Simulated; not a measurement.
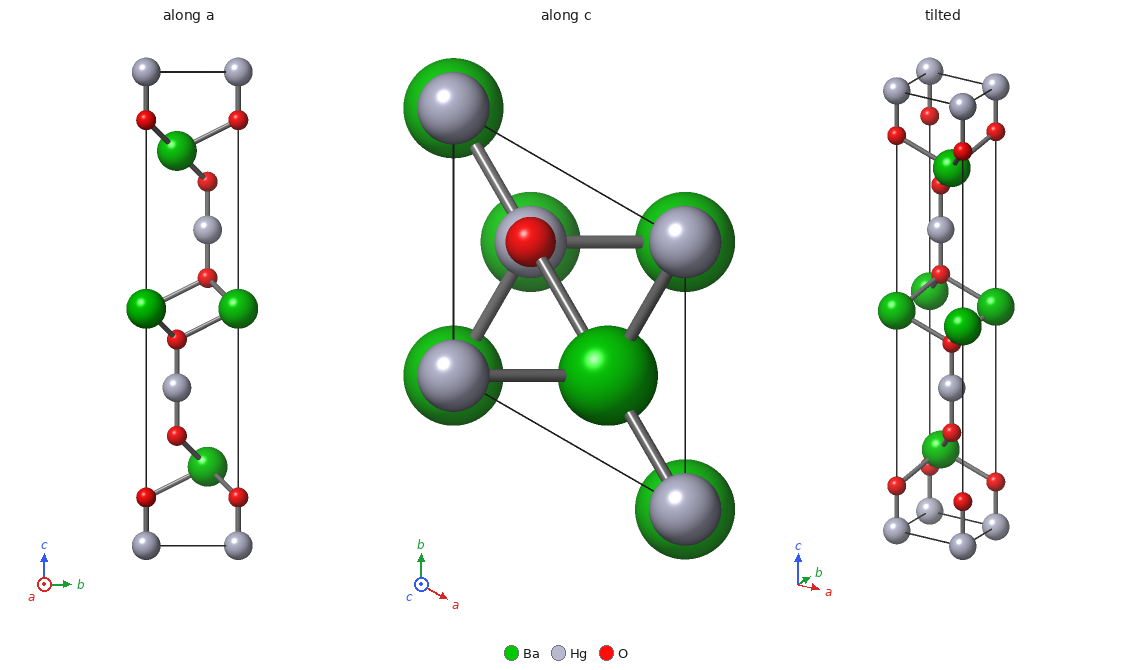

Shown here is a ball-and-stick view of the crystal, taken along the a axis, along the c axis and slightly off an axis. Lines trace the edges of the conventional unit cell.

Sticks mark Ba–O up to 3.39 Å, Hg–O up to 2.37 Å (cut-off distances).

> What ratio of elements does the structure have?

BaHgO2. The cell holds 3 Ba, 3 Hg, 6 O, counting shared atoms by their share.

> Name the structure type.

Delafossite (3R) type.

> What is Hg bonded to?

Two O in a linear arrangement.

It goes back to a structure listed in the Materials Project. The cell was then strained or its atoms displaced on purpose. It went into a calculation with the program.

At this level of theory the cell isn't at rest (force components up to 1.6 eV/Å), so its distances can differ from those at equilibrium, the more so the softer the solid.

Time and hardware: the LDA single point behind this (4 atoms in its input) needed 9.8 s (wall time) on one thread (processor not recorded). The program was a development build.
